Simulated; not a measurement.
Crystal: BiTeBr, the input geometry of an electronic-structure calculation (not necessarily at equilibrium).

```yaml
crystal:
  lattice:
    - [4.30963, 0.00000, 0.00000]
    - [-2.15481, 3.73224, 0.00000]
    - [0.00000, 0.00000, 6.80777]
  atoms:
    - { symbol: Bi, position: [0.00000, 0.00000, 0.00615] }
    - { symbol: Te, position: [0.33333, 0.66667, 0.26093] }
    - { symbol: Br, position: [0.66667, 0.33333, 0.73292] }
```

What does its first Brillouin zone look like, and which path through it is standard?

It has a primitive hexagonal lattice (hP; extended symbol hP2). The zone is a hexagonal prism in its combinatorial type: 8 faces (6 with 4 edges, 2 with 6 edges), 18 edges, 12 vertices. Path: Γ–M–K–Γ–A–L–H–A | L–M | H–K.

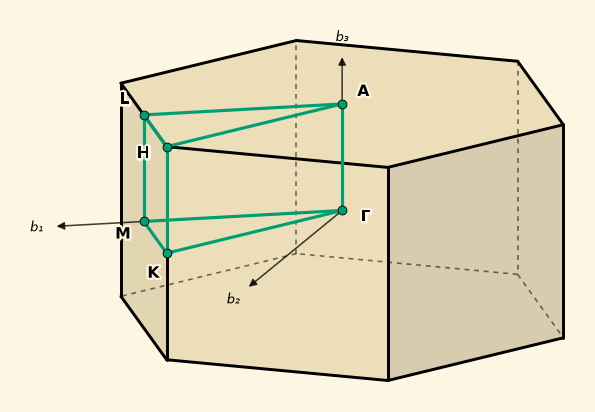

Labels and path follow the convention of Hinuma et al. (2017), as computed by seekpath; the arrows show the directions of the reciprocal primitive vectors b₁, b₂, b₃, in which coordinates are given; lengths include the factor 2π.

```tsv
point	k₁	k₂	k₃	length of k (1/Å)
Γ	0	0	0	0.000
A	0	0	1/2	0.461
K	1/3	1/3	0	0.972
H	1/3	1/3	1/2	1.076
M	1/2	0	0	0.842
L	1/2	0	1/2	0.960
```

The PBEsol single point behind this (3 atoms in its input) needed 14 s (wall time) on one thread (processor not recorded). Launch command: `dft run input.yaml --threads 1 --pin off --max-ram 1228MiB --backend cpu --events-out ev --progress --plain --runs-dir out`. The program was a development build.
